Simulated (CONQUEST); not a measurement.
# Energy of TiRu along an even scaling of the cell

System: TiRu (Pm-3m, 2 atoms in the cell).
Method: Kohn-Sham DFT of a periodic cell, PBE, PseudoDojo NC PBE, no spin polarisation (CONQUEST 1.3).

The 7 runs differ only in the geometry, by an even scaling of the cell at fixed fractional positions. The structure derives from an entry of the Crystallography Open Database.

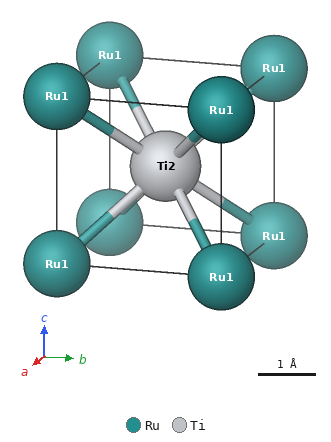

Figure 1. The structure of run 4 (ball-and-stick view of the cell of the calculation, seen slightly off an axis; atoms are numbered from 1 in the order of the input). An atom can appear more than once, as a periodic image.

## Input of run 4
```
IO.Title TiRu
IO.Coordinates coords.dat
IO.FractionalAtomicCoords T
IO.Iprint 2
IO.Iprint_init 1
General.NumberOfSpecies 2
General.PseudopotentialType hamann
AtomMove.TypeOfRun static
AtomMove.FullStress T
Grid.PointsAlongX 32
Grid.PointsAlongY 32
Grid.PointsAlongZ 32
DM.SolutionMethod diagon
Diag.MPMesh T
Diag.GammaCentred T
Diag.MPMeshX 9
Diag.MPMeshY 9
Diag.MPMeshZ 9
Diag.kT 0.00183747
minE.SCTolerance 1e-6
SC.MaxIters 100
IO.AtomChargeOutput T
%block ChemicalSpeciesLabel
1 101.070 Ru
2 47.880 Ti
%endblock
```

Command:
```bash
OMP_NUM_THREADS=1 Conquest
```

Lattice vectors (Å) and fractional positions of run 4:
```
   3.067000    0.000000    0.000000
   0.000000    3.067000    0.000000
   0.000000    0.000000    3.067000
Ru  0.000000  0.000000  0.000000
Ti  0.500000  0.500000  0.500000
```

Run 6 has the same physical settings and fractional positions; its lattice vectors (Å) are:
```
   3.107360    0.000000    0.000000
   0.000000    3.107360    0.000000
   0.000000    0.000000    3.107360
```

## Results, with one run withheld

```tsv
run	volume per atom (Å³)	free energy per atom, from the lowest run given (meV)	pressure (GPa)
1	13.559	75.35	22.20
2	13.848	40.99	15.46
3	14.136	18.37	10.11
4	14.425	4.29	5.02
5	14.713	0.00	0.12
6	15.002	?	?
7	15.290	12.49	−7.52
```

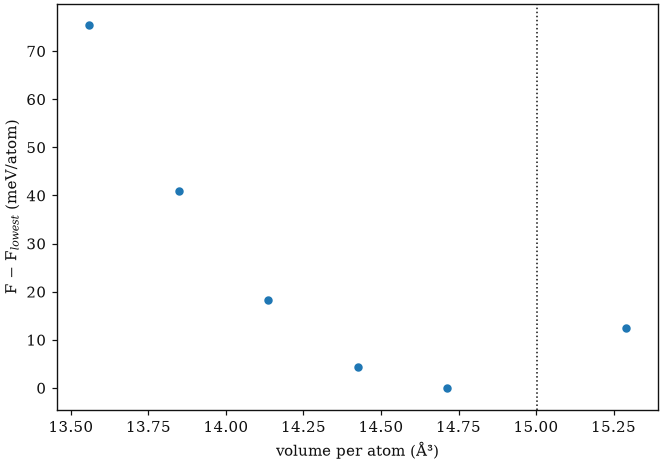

Figure 2. Free energy per atom of the runs given; the dotted line marks run 6.

Fit the runs given and predict run 6.

A cubic polynomial in V^(−2/3) (the Birch–Murnaghan form), fitted to the 6 runs given, misses them by at most 0.33 meV per atom. With x = V^(−2/3) − 0.16966 Å⁻², it reads F = 8.8734 + 5453.9 x + 8.3042e+05 x² + 2.5951e+06 x³ (meV per atom). At run 6 it gives 2.79 meV per atom, and the run itself gives 2.50. The slope of the fit gives a pressure −dF/dV of −3.59 GPa there, and the run prints −3.17 GPa. The two needn't agree exactly: the fit is approximate, and the printed stress is taken on a finite basis. The fit has its minimum at 14.742 Å³ per atom, where V d²F/dV² gives 215 GPa: the bulk modulus at this level, since symmetry fixes the shape and the positions.

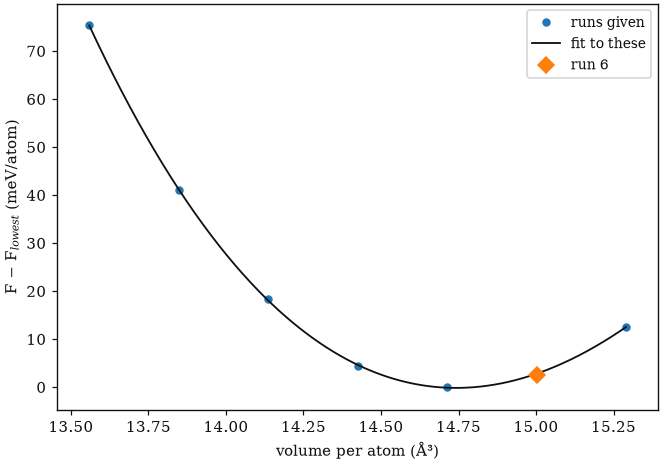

Figure 3. The fit and the withheld run.

## Some lines of the output (run 6)
```
[...]
          DFT Total Energy                 :      -160.471697004100520 Ha
          Free Energy (E-TS)               :      -160.478385923277671 Ha
          DFT Total Energy                 :      -160.464193499258499 Ha
          Free Energy (E-TS)               :      -160.476899865743945 Ha
          DFT Total Energy                 :      -160.476789324688355 Ha
          Free Energy (E-TS)               :      -160.476898758939939 Ha
          DFT Total Energy                 :      -160.476802361863292 Ha
          Free Energy (E-TS)               :      -160.476898341907116 Ha
          DFT Total Energy                 :      -160.476801945433436 Ha
          Free Energy (E-TS)               :      -160.476897826424164 Ha
          DFT Total Energy                 :      -160.476801499135831 Ha
      | Free Energy as E-TS      =      -160.476897826424164 Ha
      |* DFT total energy        =      -160.476801499135831 Ha
    force: Average pressure:     -3.16705602 GPa
```

Notes: With a small basis of atomic orbitals these values can differ much from converged plane-wave results.

Timing: 7 timed runs behind this (PBE equation of state) took 79 to 96 s of wall time each (median 84 s), on one thread of AMD EPYC 9R45 (Zen 5). The hosts were shared with other jobs.
